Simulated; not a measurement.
**Hf₃N₅: geometry relaxation (part 1 of 2)**

- system: Hf₃N₅ (slab, 8 atoms in the cell)
- method: DFT PBEsol, scalar-relativistic, plane waves, PAW, no spin polarisation

The structure derives from an entry of the Crystallography Open Database. The input holds or restrains some coordinates. It belongs to a series of runs on one base structure; here: N put at a top N site.

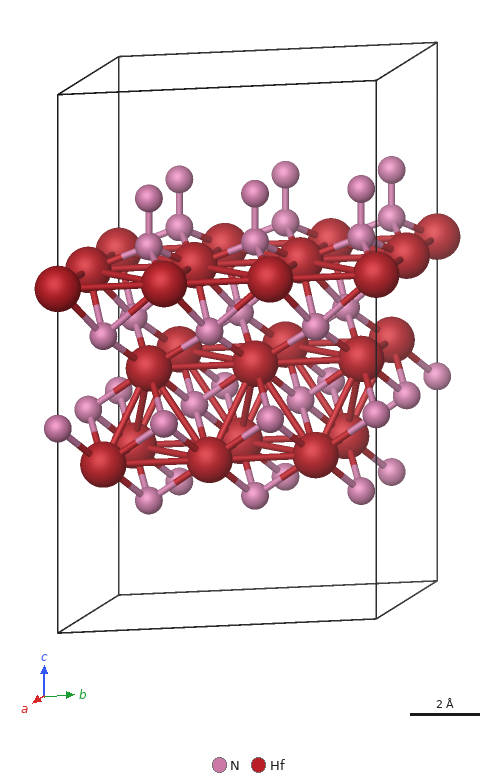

Figure 1. The starting structure (ball-and-stick view of the 2 × 3 repeat of the cell, with the vacuum cut short, seen slightly off an axis). An atom can appear more than once, as a periodic image.

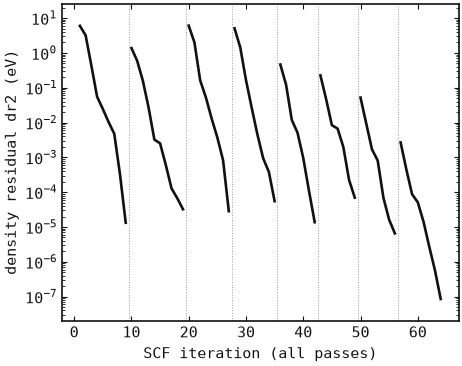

Figure 2. Convergence of the self-consistent field: density residual dr2 against the SCF iteration. The dotted lines part the SCF passes of the relaxation: geometry steps, rejected trials and re-solves on a re-selected basis. The 8 passes take 7 to 10 iterations each, 64 in all.

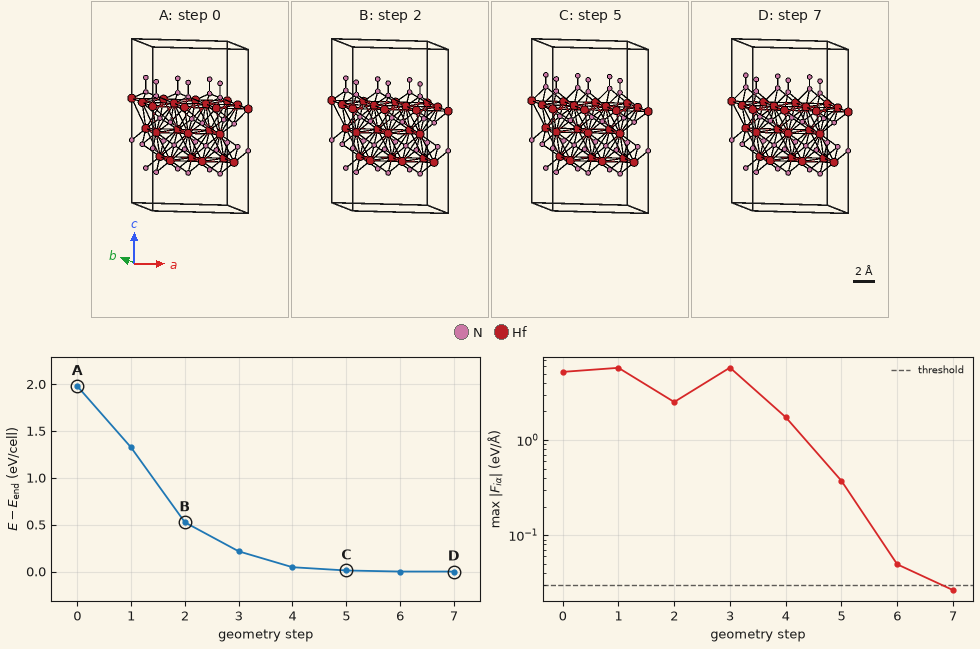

Figure 3. Frames of the restrained relaxation (ball-and-stick view of the 3 × 2 repeat of the cell, with the vacuum cut short, seen slightly off an axis) above the curves, on which the letters mark them (the first geometry is step 0 here and step 1 in the log).

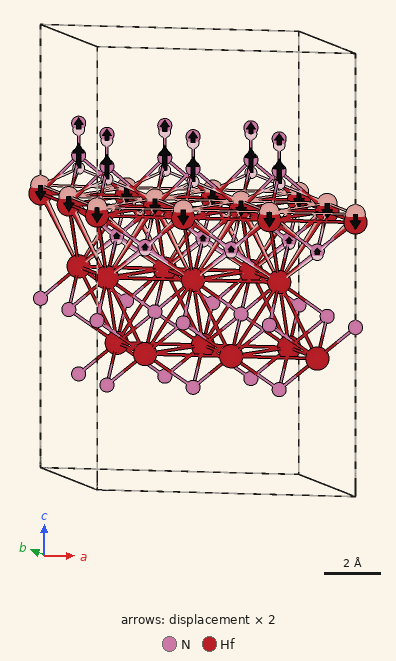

Figure 4. Start (faint) and end (solid) with the displacements as black arrows, magnified 2 times (ball-and-stick view of the 3 × 2 repeat of the cell, with the vacuum cut short, seen slightly off an axis). The largest move is that of N7, 0.47 Å. By element the largest moves are N 0.47 Å, Hf 0.29 Å. The cell doesn't change. Among the contacts that change: Hf6–N7 2.000 → 2.408 Å, Hf4–Hf6 3.369 → 3.109 Å, N5–Hf6 2.459 → 2.201 Å, N7–N8 1.420 → 1.172 Å. Among the angles that change: Hf6–N7–Hf6 105.4° → 82.7°, Hf6–N7–N8 113.2° → 130.3°, Hf6–N5–Hf6 80.7° → 92.6°. After 7 geometry steps the energy has fallen by 1.979 eV per cell of the calculation. The largest force component left free by the constraints goes from 5.2 to 0.026 eV/Å. (Atoms are counted from 1 in the order of the input.)

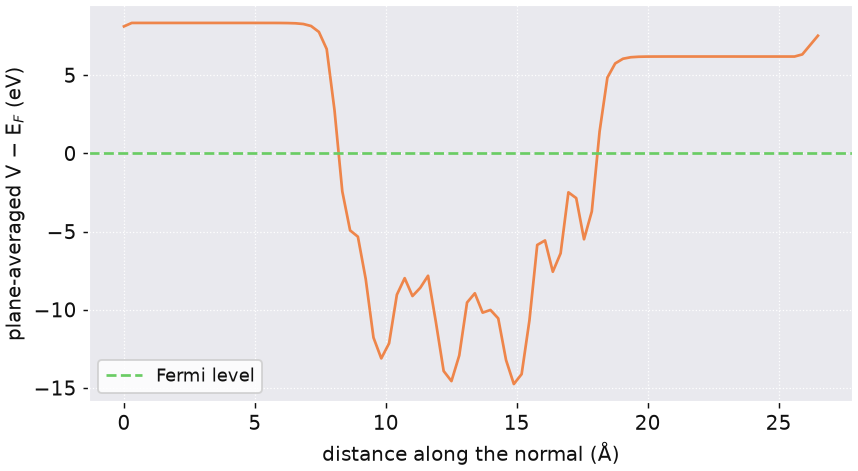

Figure 5. Plane average of the electrostatic potential energy of an electron across the cell, from the Fermi level. The vacuum level lies 6.19 eV above the Fermi level on the upper side and 8.34 eV on the lower.

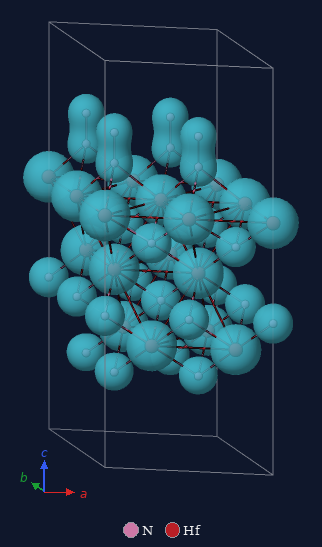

Figure 6. Isosurface of the valence charge density (pseudo) at 1 e/Å³ (cyan), seen slightly off an axis. Sticks mark near contacts. At this value the density breaks into separate islands; it holds about 75 % of the electrons treated as valence (semicore included). It is pinched off along the Hf–N (2.20 Å), Hf–Hf (3.11 Å) and Hf–N (2.25 Å) contacts. On the grid the lowest density along these lines, outside the cores, is 3.8 e/Å³ (N–N, 1.17 Å), 0.57 e/Å³ (Hf–N, 2.20 Å), 0.21 e/Å³ (Hf–Hf, 3.11 Å) and 0.5 e/Å³ (Hf–N, 2.25 Å). The plotted fields are those of the smooth pseudo-waves, so they aren't physical inside the PAW spheres.

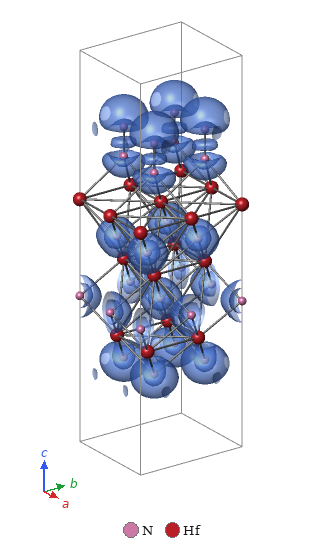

Figure 7. Isosurface of the electron localisation function at 0.75 (blue), seen slightly off an axis. Core shells and regions of very low density are left out. Sticks mark near contacts. Profiles from the grid: N–N (1.17 Å): the ELF peaks at about 0.85 between the atoms (inside overlapping PAW spheres, so only a guide) (a multiple bond by its length, whose ELF region spreads away from the axis). Hf–N (2.20 Å): the ELF is about 0.15 at the midpoint; no shared pair; the contact is polar.

The input that produced these results follows, with the program's output.

## Input file
```yaml
crystal:
  lattice:
    - [3.1830776023, 0.0, 0.0]
    - [-1.5915388012, 2.7566260658, 0.0]
    - [0.0, 0.0, 26.7969159374]
  atoms:
    - { symbol: "N", position: [0.3333333333, 0.6666666667, 0.3172006816] }
    - { symbol: Hf, position: [0.6666666667, 0.3333333333, 0.3656945453] }
    - { symbol: "N", position: [0.0, 0.0, 0.414188409] }
    - { symbol: Hf, position: [0.3333333333, 0.6666666667, 0.4632402669] }
    - { symbol: "N", position: [0.6666666667, 0.3333333333, 0.5076141085] }
    - { symbol: Hf, position: [0.0, 0.0, 0.5685910099] }
    - { symbol: "N", position: [0.3333333333, 0.6666666667, 0.5980476649] }
    - { symbol: "N", position: [0.3333333333, 0.6666666667, 0.6510388376] }
basis:
  ecutwfc: 420
kpoints:
  mp_grid: { grid: [9, 9, 1] }
hamiltonian:
  xc: pbesol
scf:
  occupations: { method: gaussian, width: 0.1 }
output:
  forces: true
  eigenvalues: true
  write_density: true
  write_potential: true
  elf: true
  volumetric_format: npy
relax:
  adjacent_minimum: "off"
  f_tol: 0.03
  max_steps: 70
  constraints: [{ sites: [0, 1, 2] }]
efield:
  axis: 3
  dipole_correction: true
  ramp_width: 0.04
```

Launched with:
```bash
dft run input.yaml --threads 2 --pin off --max-ram 5120MiB --backend cpu --events-out ev --progress --plain --runs-dir out
```

## The program's output
```
Engine: dft, x86_64-unknown-linux-gnu
Pseudopotentials: kind: paw
Pseudopotential: N, paw, valence charge 5, recommended cutoff 420 eV (normal), N.paw
Pseudopotential: Hf, paw, valence charge 26, recommended cutoff 420 eV (normal), Hf.paw
Functional definition: PBEsol
  exchange = pbesol_x
  correlation = pbesol_c
Crystal: 8 atoms, lattice volume = 235.131 Å³
Basis set: ecut = 420 eV, 4613 PW (Γ), exchange–correlation on 48×48×360 points (8 copies of the dense FFT grid, shifted against one another)
Bands: 62, of which v1, the nominal top of the filled ones, is band 52 counted from 1 (51 counted from 0)
Symmetry: 6 space group operations
Space group: P3m1 (ITA 156), of the structure as read, at distance tolerance 6.2e-5 Å
k-points: 12 of 81 (time reversal used)
Non-local potential: N, projectors of the file, l = 0: 2, l = 1: 2, l = 2: 1
Non-local potential: Hf, projectors of the file, l = 0: 3, l = 1: 2, l = 2: 2, l = 3: 3
PAW form: soft (Blöchl's): semilocal exchange-correlation on the pseudo side does not see the compensation charge
PAW frozen core: N, regenerated for the run's functional, and the local potential with it (the file was generated under x = pbe(κ = 0.804, μ = 0.2195149727645171), c = pbe(β = 0.06672455060314922))
PAW frozen core: Hf, regenerated for the run's functional, and the local potential with it (the file was generated under x = pbe(κ = 0.804, μ = 0.2195149727645171), c = pbe(β = 0.06672455060314922))
PAW one-centre angular grid: N, 110 points (default); XC on 64 Gauss nodes
PAW one-centre angular grid: Hf, 590 points (default); XC on 64 Gauss nodes
Initial density: superposition of atomic densities (neutral atoms: chi_scale 0, normalization atom), corrected by the library's trained network
Initial wavefunctions: pseudopotential atomic-orbital guess
Functional: x = pbesol(κ = 0.804, μ = 0.12345679012345678), c = pbesol(β = 0.046)
SCF iter   1: F=—  HF=-48691.410414 eV  |F-HF|=—  |Δ(HF+E_count)|=         —  Δρ=2.04e-2  dr2=5.99e0  ethr=1.77e-3  p=0.071 e·Å  D=5.43e-2 V/Å  ΔV_dip=-1.45 eV  dr2_dipole=1.10e0  V_vac-E_F(+/−)=6.98/8.44 eV  ⟨swp⟩=7.7  Hψ=3184  notcnv=0  defer=8
efield: sawtooth ramp at fractional position 0.9641 (placed from the atoms, in the widest stretch of the axis that holds none; the zero of the levels goes with the place), width 0.0400; the density the first Hamiltonian is built on has a dipole p = 0.071 e·Å; the dipole correction subtracts the counter field D = 5.43e-2 V/Å, which shifts the + side's vacuum level by -1.45 eV against the − side's; the planar-averaged density in the ramp window peaks in size at 3.2e-5 e/Å³
preconditioner: auto → LDOS  [metal: Δε(μ)=0.103 eV  Ē_g=16.695 eV  σ=0.100 eV  W_gap=0.50  n_scr=50 (ndim 8)  ℏωp=23.8 eV  f_vac=0.587  D(μ)=5.81/eV (n_scr^D=18)  β→1.0]
SCF iter   2: F=—  HF=-48691.282443 eV  |F-HF|=—  |Δ(HF+E_count)|=   1.28e-1  Δρ=1.33e-2  dr2=3.19e0  ethr=1.77e-3  p=0.063 e·Å  D=4.87e-2 V/Å  ΔV_dip=-1.30 eV  dr2_dipole=1.25e-1  V_vac-E_F(+/−)=6.99/8.29 eV  ⟨swp⟩=3.2  Hψ=1111  notcnv=0  defer=47
SCF iter   3: F=—  HF=-48691.142359 eV  |F-HF|=—  |Δ(HF+E_count)|=   1.40e-1  Δρ=6.31e-3  dr2=4.35e-1  ethr=1.77e-3  p=0.065 e·Å  D=4.98e-2 V/Å  ΔV_dip=-1.33 eV  dr2_dipole=1.14e-1  V_vac-E_F(+/−)=6.91/8.25 eV  ⟨swp⟩=2.7  Hψ=956  notcnv=0  defer=35
SCF iter   4: F=—  HF=-48691.134882 eV  |F-HF|=—  |Δ(HF+E_count)|=   7.48e-3  Δρ=3.31e-3  dr2=5.54e-2  ethr=4.23e-4  p=0.059 e·Å  D=4.57e-2 V/Å  ΔV_dip=-1.23 eV  dr2_dipole=3.45e-3  V_vac-E_F(+/−)=6.95/8.18 eV  ⟨swp⟩=1.9  Hψ=746  notcnv=0  defer=35
SCF iter   5: F=—  HF=-48691.132015 eV  |F-HF|=—  |Δ(HF+E_count)|=   2.87e-3  Δρ=1.50e-3  dr2=2.46e-2  ethr=5.38e-5  p=0.058 e·Å  D=4.46e-2 V/Å  ΔV_dip=-1.19 eV  dr2_dipole=1.05e-3  V_vac-E_F(+/−)=6.97/8.17 eV  ⟨swp⟩=2.0  Hψ=778  notcnv=0  defer=35
SCF iter   6: F=—  HF=-48691.130684 eV  |F-HF|=—  |Δ(HF+E_count)|=   1.33e-3  Δρ=1.15e-3  dr2=1.04e-2  ethr=2.38e-5  p=0.058 e·Å  D=4.44e-2 V/Å  ΔV_dip=-1.19 eV  dr2_dipole=2.64e-3  V_vac-E_F(+/−)=6.98/8.17 eV  ⟨swp⟩=2.0  Hψ=781  notcnv=0  defer=35
SCF iter   7: F=—  HF=-48691.130238 eV  |F-HF|=—  |Δ(HF+E_count)|=   4.46e-4  Δρ=6.85e-4  dr2=4.77e-3  ethr=1.01e-5  p=0.057 e·Å  D=4.42e-2 V/Å  ΔV_dip=-1.18 eV  dr2_dipole=1.00e-3  V_vac-E_F(+/−)=6.99/8.17 eV  ⟨swp⟩=1.8  Hψ=814  notcnv=0  defer=35
SCF iter   8: F=—  HF=-48691.130138 eV  |F-HF|=—  |Δ(HF+E_count)|=   9.96e-5  Δρ=1.85e-4  dr2=3.25e-4  ethr=4.63e-6  p=0.057 e·Å  D=4.40e-2 V/Å  ΔV_dip=-1.18 eV  dr2_dipole=3.84e-5  V_vac-E_F(+/−)=6.99/8.17 eV  ⟨swp⟩=1.2  Hψ=752  notcnv=0  defer=35
SCF iter   9: F=-48691.130144 eV  HF=-48691.130153 eV  |F-HF|=9.35e-6  |Δ(HF+E_count)|=   1.48e-5  Δρ=6.78e-5  dr2=1.32e-5  ethr=2.18e-8  p=0.057 e·Å  D=4.41e-2 V/Å  ΔV_dip=-1.18 eV  dr2_dipole=6.75e-8  V_vac-E_F(+/−)=6.99/8.17 eV  ⟨swp⟩=25.2  Hψ=10587  notcnv=0
SCF 1 converged in 9 iterations: F = -48691.130144 eV  dr2 = 1.32e-5
  greatest PAW one-centre occupation: 0.998 electrons in one spin orbital (limit 2), on the Hf atom at site 5 (counted from 0), in its partial waves of l = 3
relax step   1: F+E_penalty+E_count = -48691.13014395 eV  Δ(F+E_penalty+E_count) = +0.000e0 eV  max|allowed force component| = 5.208e0 eV/Å  Δτ_max = 0.0000 Å  (9 SCF iters, dr2 threshold 2.25e-5 eV, accepted)
Initial density: handed on by an earlier stage of this run
Initial wavefunctions: those handed on with the density
iter 1 solved again at ethr=1.32e-3 eV; its pass at ethr=3.10e-3 eV (dr2=1.36e0 eV) is discarded
SCF iter   1: F=—  HF=-48691.931191 eV  |F-HF|=—  |Δ(HF+E_count)|=         —  Δρ=1.48e-2  dr2=1.38e0  ethr=1.32e-3  p=0.057 e·Å  D=4.41e-2 V/Å  ΔV_dip=-1.18 eV  dr2_dipole=1.80e-3  V_vac-E_F(+/−)=7.06/8.24 eV  ⟨swp⟩=1.8  Hψ=2948  notcnv=0  defer=32
efield: sawtooth ramp at fractional position 0.9641 (handed on by an earlier solve), width 0.0400; the density the first Hamiltonian is built on has a dipole p = 0.057 e·Å; the dipole correction subtracts the counter field D = 4.41e-2 V/Å, which shifts the + side's vacuum level by -1.18 eV against the − side's; the planar-averaged density in the ramp window peaks in size at 1.1e-6 e/Å³
preconditioner: auto → LDOS  [metal: Δε(μ)=0.008 eV  Ē_g=16.745 eV  σ=0.100 eV  W_gap=0.04  n_scr=50 (ndim 8)  ℏωp=23.8 eV  f_vac=0.591  D(μ)=10.26/eV (n_scr^D=112)  β→1.0]
SCF iter   2: F=—  HF=-48691.821278 eV  |F-HF|=—  |Δ(HF+E_count)|=   1.10e-1  Δρ=8.22e-3  dr2=5.92e-1  ethr=1.32e-3  p=0.060 e·Å  D=4.64e-2 V/Å  ΔV_dip=-1.24 eV  dr2_dipole=6.81e-2  V_vac-E_F(+/−)=7.03/8.27 eV  ⟨swp⟩=2.5  Hψ=1064  notcnv=0  defer=32
SCF iter   3: F=—  HF=-48691.799276 eV  |F-HF|=—  |Δ(HF+E_count)|=   2.20e-2  Δρ=4.22e-3  dr2=1.57e-1  ethr=5.74e-4  p=0.062 e·Å  D=4.78e-2 V/Å  ΔV_dip=-1.28 eV  dr2_dipole=9.55e-3  V_vac-E_F(+/−)=6.97/8.25 eV  ⟨swp⟩=3.0  Hψ=1290  notcnv=0  defer=35
SCF iter   4: F=—  HF=-48691.791549 eV  |F-HF|=—  |Δ(HF+E_count)|=   7.73e-3  Δρ=2.05e-3  dr2=2.67e-2  ethr=1.53e-4  p=0.064 e·Å  D=4.95e-2 V/Å  ΔV_dip=-1.33 eV  dr2_dipole=2.00e-3  V_vac-E_F(+/−)=6.94/8.26 eV  ⟨swp⟩=2.0  Hψ=1335  notcnv=0  defer=43
SCF iter   5: F=—  HF=-48691.783954 eV  |F-HF|=—  |Δ(HF+E_count)|=   7.60e-3  Δρ=8.31e-4  dr2=3.24e-3  ethr=2.59e-5  p=0.065 e·Å  D=4.99e-2 V/Å  ΔV_dip=-1.34 eV  dr2_dipole=3.67e-4  V_vac-E_F(+/−)=6.92/8.26 eV  ⟨swp⟩=3.0  Hψ=1624  notcnv=0  defer=43
SCF iter   6: F=—  HF=-48691.784314 eV  |F-HF|=—  |Δ(HF+E_count)|=   3.60e-4  Δρ=4.75e-4  dr2=2.53e-3  ethr=3.14e-6  p=0.065 e·Å  D=5.00e-2 V/Å  ΔV_dip=-1.34 eV  dr2_dipole=6.09e-4  V_vac-E_F(+/−)=6.92/8.25 eV  ⟨swp⟩=2.1  Hψ=1129  notcnv=0  defer=43
SCF iter   7: F=—  HF=-48691.784398 eV  |F-HF|=—  |Δ(HF+E_count)|=   8.42e-5  Δρ=2.30e-4  dr2=6.03e-4  ethr=2.46e-6  p=0.065 e·Å  D=5.00e-2 V/Å  ΔV_dip=-1.34 eV  dr2_dipole=1.24e-4  V_vac-E_F(+/−)=6.91/8.25 eV  ⟨swp⟩=1.2  Hψ=708  notcnv=0  defer=43
SCF iter   8: F=—  HF=-48691.784388 eV  |F-HF|=—  |Δ(HF+E_count)|=   9.81e-6  Δρ=1.40e-4  dr2=1.28e-4  ethr=5.85e-7  p=0.065 e·Å  D=4.99e-2 V/Å  ΔV_dip=-1.34 eV  dr2_dipole=1.16e-6  V_vac-E_F(+/−)=6.91/8.25 eV  ⟨swp⟩=2.0  Hψ=1064  notcnv=0  defer=43
SCF iter   9: F=—  HF=-48691.784381 eV  |F-HF|=—  |Δ(HF+E_count)|=   6.91e-6  Δρ=1.14e-4  dr2=6.70e-5  ethr=9.71e-8  p=0.065 e·Å  D=4.99e-2 V/Å  ΔV_dip=-1.34 eV  dr2_dipole=7.46e-6  V_vac-E_F(+/−)=6.91/8.25 eV  ⟨swp⟩=24.3  Hψ=10195  notcnv=0
SCF iter  10: F=-48691.784351 eV  HF=-48691.784374 eV  |F-HF|=2.26e-5  |Δ(HF+E_count)|=   7.83e-6  Δρ=7.95e-5  dr2=3.23e-5  ethr=6.51e-8  p=0.065 e·Å  D=4.99e-2 V/Å  ΔV_dip=-1.34 eV  dr2_dipole=5.36e-6  V_vac-E_F(+/−)=6.91/8.25 eV  ⟨swp⟩=15.0  Hψ=8860  notcnv=0
SCF 2 converged in 10 iterations: F = -48691.784351 eV  dr2 = 3.23e-5
[... from here on the iterations of each SCF are left out, up to the last one ...]
relax step   2: F+E_penalty+E_count = -48691.78435086 eV  Δ(F+E_penalty+E_count) = -6.542e-1 eV  max|allowed force component| = 5.748e0 eV/Å  Δτ_max = 0.1974 Å  (10 SCF iters, dr2 threshold 1.00e-4 eV, accepted)
efield: sawtooth ramp at fractional position 0.9641 (handed on by an earlier solve), width 0.0400; the density the first Hamiltonian is built on has a dipole p = 0.065 e·Å; the dipole correction subtracts the counter field D = 4.99e-2 V/Å, which shifts the + side's vacuum level by -1.34 eV against the − side's; the planar-averaged density in the ramp window peaks in size at 1.5e-6 e/Å³
preconditioner: auto → LDOS  [metal: Δε(μ)=0.040 eV  Ē_g=16.884 eV  σ=0.100 eV  W_gap=0.22  n_scr=50 (ndim 8)  ℏωp=23.8 eV  f_vac=0.589  D(μ)=6.18/eV (n_scr^D=18)  β→1.0]
SCF 3 converged in 8 iterations: F = -48692.583444 eV  dr2 = 2.84e-5
  Residual-converged pass: ⟨swp⟩=1.0  Hψ=792  notcnv=0  max |occ|·‖R‖ = 6.9e-9 eV (tolerance 1.0e-8 eV)  dr2=2.84e-5  dr2_onsite=1.06e-6  max |Δocc| = 1.8e-10
relax step   3: F+E_penalty+E_count = -48692.58344392 eV  Δ(F+E_penalty+E_count) = -7.991e-1 eV  max|allowed force component| = 2.513e0 eV/Å  Δτ_max = 0.2000 Å  (8 SCF iters, dr2 threshold 1.00e-4 eV, accepted)
efield: sawtooth ramp at fractional position 0.9641 (handed on by an earlier solve), width 0.0400; the density the first Hamiltonian is built on has a dipole p = 0.096 e·Å; the dipole correction subtracts the counter field D = 7.37e-2 V/Å, which shifts the + side's vacuum level by -1.97 eV against the − side's; the planar-averaged density in the ramp window peaks in size at 6.5e-7 e/Å³
preconditioner: auto → LDOS  [metal: Δε(μ)=0.030 eV  Ē_g=17.018 eV  σ=0.100 eV  W_gap=0.17  n_scr=50 (ndim 8)  ℏωp=23.8 eV  f_vac=0.587  D(μ)=6.83/eV (n_scr^D=36)  β→1.0]
SCF 4 converged in 8 iterations: F = -48692.892954 eV  dr2 = 5.50e-5
  Residual-converged pass: ⟨swp⟩=1.2  Hψ=794  notcnv=0  max |occ|·‖R‖ = 6.9e-9 eV (tolerance 1.0e-8 eV)  dr2=5.50e-5  dr2_onsite=3.14e-6  max |Δocc| = 4.4e-12
```

The PBEsol relaxation behind this (8 atoms in its input) took 51 s of wall time on 2 threads of Intel Xeon 6975P-C (Granite Rapids), with a peak memory of 0.62 GiB. The host was shared, so the time is rough. The program was a development build.
